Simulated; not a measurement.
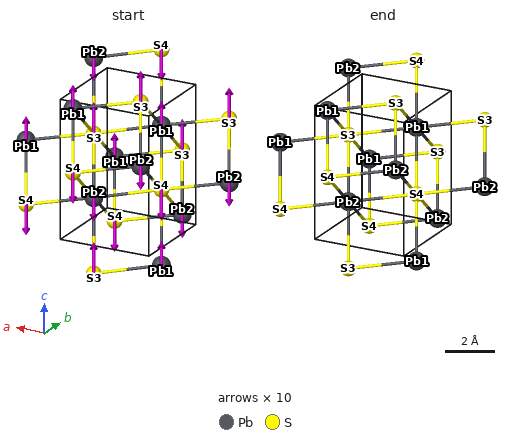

The structure of a crystal of PbS (built on the database structure type) before (left) and after (right) a relaxation, at one scale. The purple arrows give the displacements (the part carried along by the change of the cell is left out), 10 times their true length.

A ball-and-stick model of the cell of the calculation, reduced to other axes, seen from a free direction. Lengths and directions refer to the drawn axes.

The calculation used an electronic-structure code, DFT, PBE-D4, plane waves, PAW. Settings: plane-wave cutoff 420 eV; k-point mesh 4 × 6 × 6; occupations fermi dirac; smearing width 0.02 eV; no spin polarisation; cell and atoms relaxed; force threshold 0.005 eV/Å.

Summarise the run.

Answer. The largest moves relative to the cell, 0.14 Å, are those of S3 and S4. S4 goes along −c. By element the largest moves are S 0.14 Å, Pb 0.11 Å. The drawn cell changes as follows: a = b 4.168 → 4.194 Å (+0.6 %), c 6.236 → 5.951 Å (−4.6 %); the volume changes by −3.4 %. Near-neighbour distances that change, for instance: Pb1–S4 3.376 → 2.976 Å, Pb1–S4 (another image) 2.860 → 2.975 Å, Pb1–S3 2.948 → 2.966 Å. The space group (tolerance 0.01 Å) goes from P4/nmm (No. 129) to I4/mmm (No. 139). The energy falls by 20.8 meV per atom in 5 accepted moves (6 points after the start). Largest force component: 0.1 eV/Å at the start, 0.00049 eV/Å at the end. Pressure: −0.38 GPa at the start and 0.00 GPa at the end. The SCF was repeated once at an unchanged geometry on a basis and grid sized afresh for the cell, which shifted the energy by 0.1 meV per atom at most.

Run time: the PBE-D4 relaxation behind this (4 atoms in its input) needed 26 s of wall time on 2 threads of Arm Neoverse V2, with a peak memory of 0.39 GiB. Launch command: `dft run input.yaml --threads 2 --pin off --max-ram 2211MiB --backend cpu --events-out ev --progress --plain --runs-dir out`. The host was shared with other jobs. The program was a development build.
